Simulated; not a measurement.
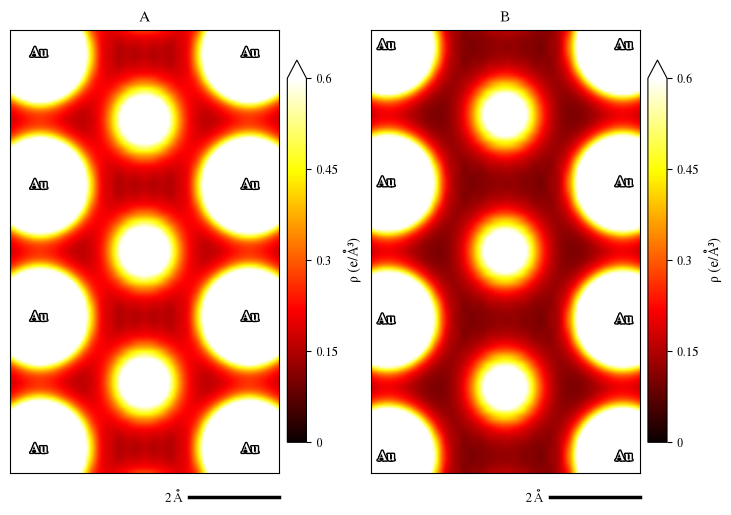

Au. The valence electron density of two cells that differ in size and shape, on the (11̄0) plane of each (indices in the axes of the calculation cell), at one length scale and on one colour scale; one has 18.3 and the other 22.2 Å³ an atom.

Space group Cmcm; a cell that goes back to a database of computed crystals (as listed there, or changed since), not necessarily the ambient phase.

The calculation used DFT PBEsol, scalar-relativistic, plane waves, PAW.

Core electrons are frozen (PAW), and the valence fields are smoothed inside the atomic spheres.

The larger cell:

```
CELL_PARAMETERS angstrom
1.52421 -2.76041 0.00000
1.52421 2.76041 0.00000
0.00000 0.00000 5.28462
ATOMIC_POSITIONS crystal
Au 0.66533 0.33467 0.25000
Au 0.33467 0.66533 0.75000
```

The smaller cell: a = 3.036 Å, b = 3.036 Å, c = 4.697 Å, α = 90.00°, β = 90.00°, γ = 122.19°.

Which is the denser cell? Describe the effect of the change.

Answer. Panel A is the smaller cell, by 18 % in volume. From the larger cell to the smaller, one Au–Au contact goes from 3.05 to 2.94 Å, and the density at its midpoint from 0.21 to 0.26 e/Å³; the pressure goes from −21 to −10 GPa.

Of two timed runs behind this (PBEsol single point; inputs of 2 atoms), the shorter took 14 s of wall time and the longer 16 s, on one thread of Intel Xeon 6975P-C (Granite Rapids). Launch command: `dft run input.yaml --threads 1 --pin off --max-ram 2560MiB --backend cpu --events-out ev --progress --plain --runs-dir out`. The hosts were shared, and the program was a development build.
